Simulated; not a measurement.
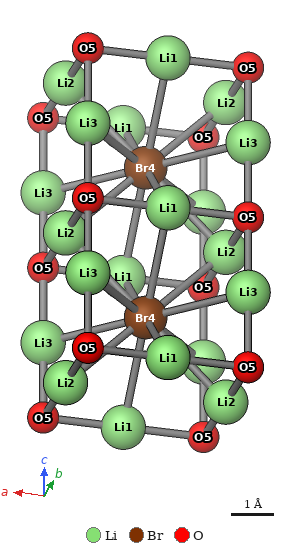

The starting point is a crystal of Li3BrO (set up in Pm-3m) in its unrelaxed database cell. A ball-and-stick model of the cell of the calculation, repeated 1 × 1 × 2 with one cell outlined, seen from a free direction.

The calculation used an electronic-structure code, DFT PBEsol, scalar-relativistic, plane waves, PAW. Settings: plane-wave cutoff 420 eV; k-point mesh 6 × 6 × 6; occupations gaussian; smearing width 0.02 eV; no spin polarisation.

The variant: All lengths are scaled by +2.0 % (volume +6.1 %), the atoms keeping their fractional coordinates. No relaxation follows.

What does the calculation give for the changed structure?

Near-neighbour distances before and after: Br–Li 2.868 → 2.925 Å, Li–O 2.028 → 2.068 Å. The space group stays Pm-3m (No. 221). It costs 24.8 meV per atom. The pressure goes from −3.9 to −5.8 GPa. All forces vanish by symmetry.

Drawn alike, the variant:

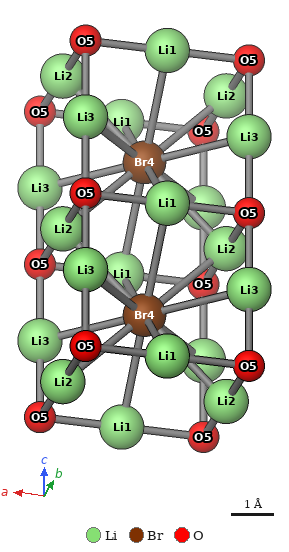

Time and hardware: of two timed runs behind this (PBEsol single point; inputs of 5 atoms), the shorter took 3.2 s of wall time and the longer 3.9 s, on one thread (processor not recorded). The program was a development build.
